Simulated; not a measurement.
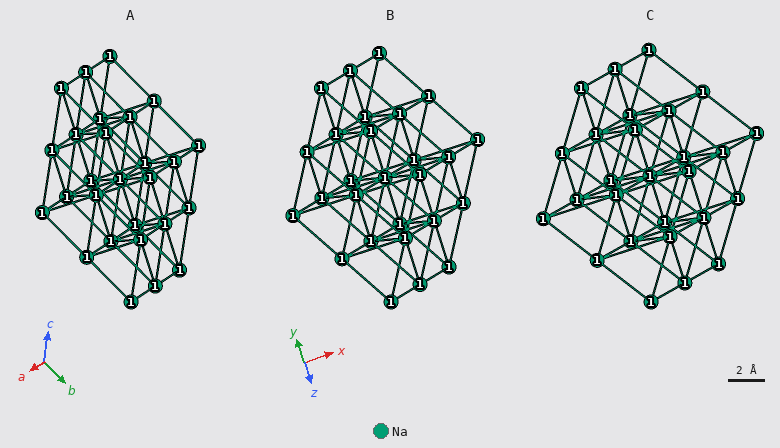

A scan of solid Na (I4/mmm): the cell is strained along x alone, with the atoms kept at their fractional coordinates. x, y and z are the Cartesian axes of the input. Style: ball-and-stick. Shown: the cell of the calculation, repeated 2 × 2 × 2 with one cell outlined, slightly off an axis.

These are results of DFT LDA, scalar-relativistic, plane waves, PAW, not measurements. (plane-wave cutoff 420 eV; k-point mesh 18 × 18 × 18; occupations gaussian; smearing width 0.15 eV; no spin polarisation). Energies (free energies at the smearing named) are counted from the cell as listed in its source, which wasn't relaxed.

Order these geometries by energy, lowest first.

Answer. Lowest first: B (the strain 0.00, 0.0 meV/atom), A (the strain −0.15, 13.7 meV/atom), C (the strain 0.15, 50.1 meV/atom). Over the whole scan: of the computed points the lowest is at the strain −0.075, −6.5 meV/atom. The unrelaxed reference is under a pressure of −0.9 GPa, which tilts the curve. The distortion takes the space group from I4/mmm to Immm. At the strain −0.15 the cell of the drawing goes a 3.753 → 3.619 Å, b 3.753 → 3.619 Å, c 3.753 → 3.619 Å, α 119.6° → 127.3°, β 119.6° → 117.1°, γ 90.7° → 86.4°.

Timing: 7 of the runs behind this (LDA single point) took 7.8 to 11 s of wall time each (median 8.9 s), on one thread (processor not recorded). Launch command: `dft run input.yaml --threads 1 --pin off --max-ram 1228MiB --backend cpu --events-out ev --progress --plain --runs-dir out`. The program was a development build.
